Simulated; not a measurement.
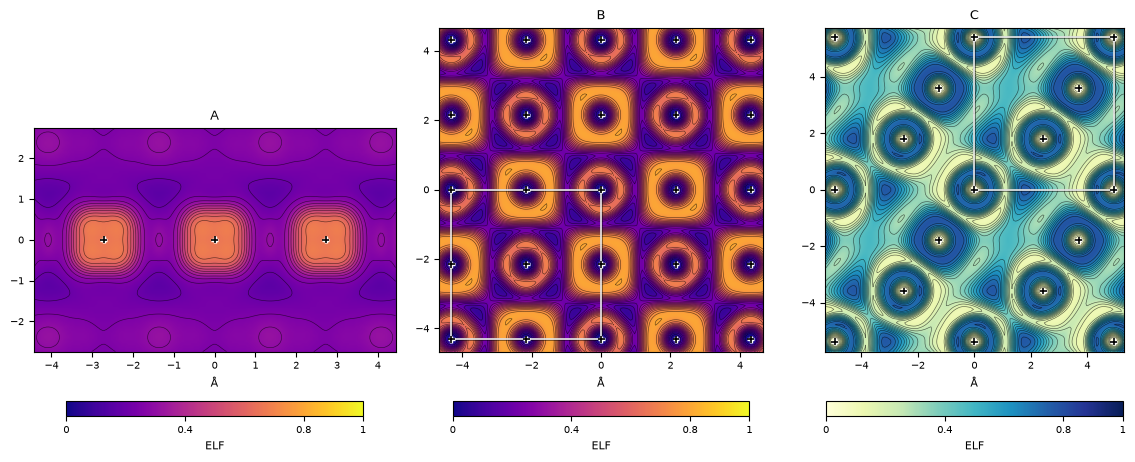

The electron localisation function of 3 systems, each on a plane through atoms (crosses mark nuclei in the plane).

The calculation used an electronic-structure code, DFT r2SCAN, scalar-relativistic, plane waves, PAW.

System 1: Ta₂C, the (110) plane of the conventional cell. Space group P-3m1.

System 2: Pt, the (010) plane of the conventional cell. Space group Cmcm.

```
Pt
1.0
     2.72341    0.00000    0.00000
     0.00000    4.74351    0.00000
     0.00000    0.00000    4.78183
Pt
4
Direct
  0.00000 0.35337 0.75000
  0.50000 0.85337 0.75000
  0.00000 0.64663 0.25000
  0.50000 0.14663 0.25000
```

System 3: TiC, the (010) plane of the conventional cell. Space group Fm-3m; a cell that goes back to a database of computed crystals (as listed there, or changed since), not necessarily the ambient phase; computed pressure about 2 GPa in this cell; computed without spin polarisation.

Which map belongs to which system?

Answer. Panel A is system 2, Pt: the plane holds Pt. Pt–Pt (2.72 Å): the ELF is about 0.30 at the midpoint: no localised pair shows between them. Panel B is system 3, TiC: the plane holds Ti and C. Ti–C (2.16 Å): the ELF peaks at about 0.80 in the valence shell of C, 0.7 Å from its nucleus, and is about 0.30 at the midpoint. Panel C is system 1, Ta₂C: the plane holds Ta and C. Ta–C (2.19 Å): the ELF peaks at about 0.75 in the valence shell of C, 0.7 Å from its nucleus, and is about 0.25 at the midpoint.

Run times: 3 timed runs behind this (inputs of 2 to 3 atoms) took 41 s to 6.5 min of wall time each, on one thread of Arm Neoverse V1 or Intel Xeon at 2.5 GHz (Skylake/Cascade Lake). Launch command: `dft run input.yaml --threads 1 --pin off --max-ram 2560MiB --backend cpu --events-out ev --progress --plain --runs-dir out`. The hosts were shared, and the program was a development build.
